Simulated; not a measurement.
Structure data:

```
Si O
1.0
     4.18795    0.00000    0.00000
     0.00000    4.54631    0.00000
     0.00000    0.00000   15.41124
Si O
8 16
Direct
  0.50000 0.25000 0.93703
  0.00000 0.75000 0.68979
  0.00000 0.25000 0.81021
  0.50000 0.75000 0.56297
  0.00000 0.75000 0.43703
  0.50000 0.25000 0.18979
  0.50000 0.75000 0.31021
  0.00000 0.25000 0.06297
  0.73855 0.42137 0.87086
  0.73855 0.57863 0.62914
  0.26145 0.92137 0.62914
  0.75000 0.06861 0.00000
  0.83672 0.00000 0.75000
  0.16328 0.50000 0.75000
  0.25000 0.43139 0.00000
  0.26145 0.07863 0.87086
  0.23855 0.92137 0.37086
  0.23855 0.07863 0.12914
  0.76145 0.42137 0.12914
  0.25000 0.56861 0.50000
  0.33672 0.50000 0.25000
  0.66328 0.00000 0.25000
  0.75000 0.93139 0.50000
  0.76145 0.57863 0.37086
```

> What does this file describe?

It has the composition SiO2. Its lattice is body-centred orthorhombic, its space group I2_12_12_1 (No. 24). It has 24 atoms to the cell (8 Si, 16 O). Si bonds to four O in a distorted tetrahedral arrangement at 1.62 to 1.65 Å. Around each O lie two Si in a bent arrangement at 1.62 to 1.65 Å. The bonds build a three-dimensional framework.

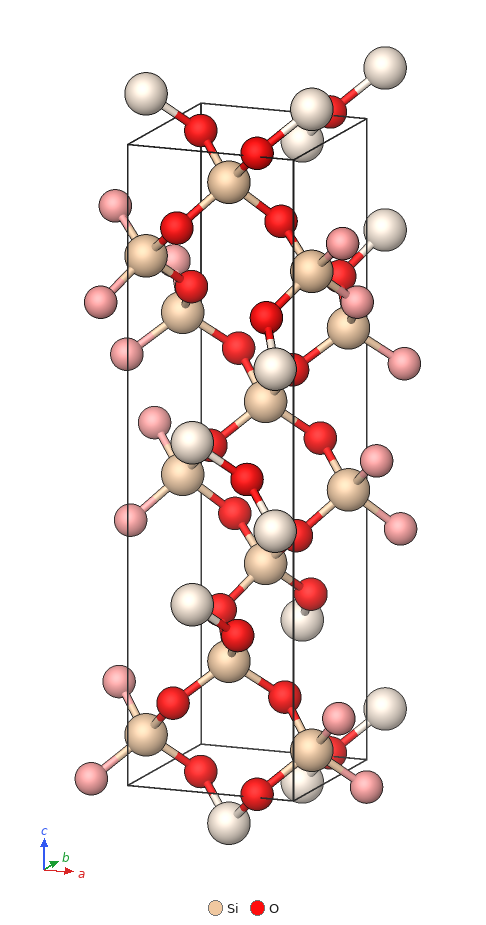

Figure: ball-and-stick view slightly off an axis. Atoms at the boundary of the conventional unit cell (the box) are drawn once for each face, edge or corner they touch. Atoms of adjacent cells appear where they bond to atoms in the box, in fainter colours. Colours: silicon light orange, oxygen red.

The starting point was a structure listed in the Materials Project. Earlier steps of the study, as a rule a relaxation of our own, may have changed the cell and positions, so they can lie some per cent off the listed ones. It went into a calculation with the program.

The r2SCAN single point behind this (12 atoms in its input) took 28 s of wall time on 2 threads of Intel Xeon 6975P-C (Granite Rapids), with a peak memory of 1 GiB. The command was `dft run input.yaml --threads 2 --pin off --max-ram 5120MiB --backend cpu --events-out ev --progress --plain --runs-dir out`. The host was shared, and the program was a development build.
